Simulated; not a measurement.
System: Ta₂N (space group P-3m1).

How it was computed, with an electronic-structure code: plane-wave DFT, no spin polarisation; energies at scaled volumes of the given cell, shape and fractions fixed, counted from the fit's minimum, third-order Birch-Murnaghan fit. All runs: no spin polarisation.

```tsv
setting	value
k mesh	10×10×6
occupations	Fermi–Dirac
smearing width	0.05 eV
potentials	built-in PAW
```

Settings that differ: PBEsol: density cutoff 1680 eV, wave cutoff 420 eV; LDA: density cutoff 1680 eV, wave cutoff 420 eV; r2SCAN: density cutoff 2000 eV, wave cutoff 500 eV.

Predict the energy against volume, with one curve for each functional. The cases: PBEsol; LDA; r2SCAN.

The fitted equilibrium volumes, smallest first, are LDA 12.943, PBEsol 13.188, r2SCAN 13.375 Å³/atom. The fitted bulk moduli, smallest first, are r2SCAN 299.5, PBEsol 302.2, LDA 316.9 GPa.

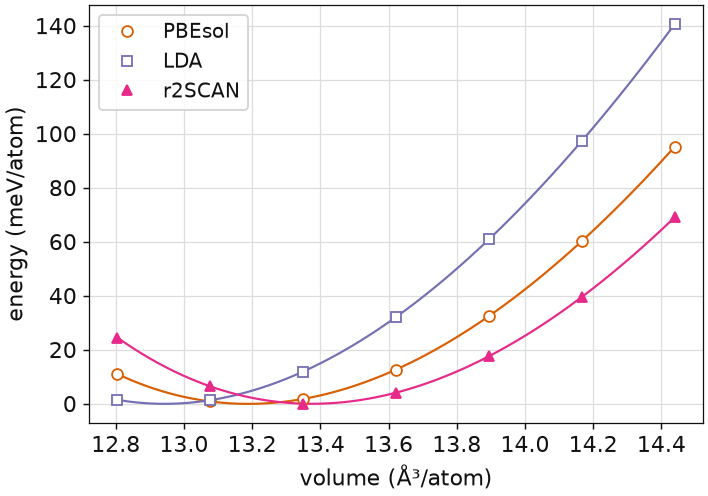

Limits of the calculation: the atomic fractions, and in a volume scan the shape, are frozen while scaling, which makes layered, chain and framework solids too stiff.

Cost: 24 timed runs behind this (inputs of 3 atoms) needed 2.4 to 46 s of wall time each (median 3.3 s), on one thread of Intel Xeon at 2.3 GHz. For example: PBEsol single point (7 runs), 2.4 to 3.4 s each; r2SCAN equation of state, 46 s. This isn't a like-for-like benchmark. The hosts were shared, so the times are rough. The program was a development build.
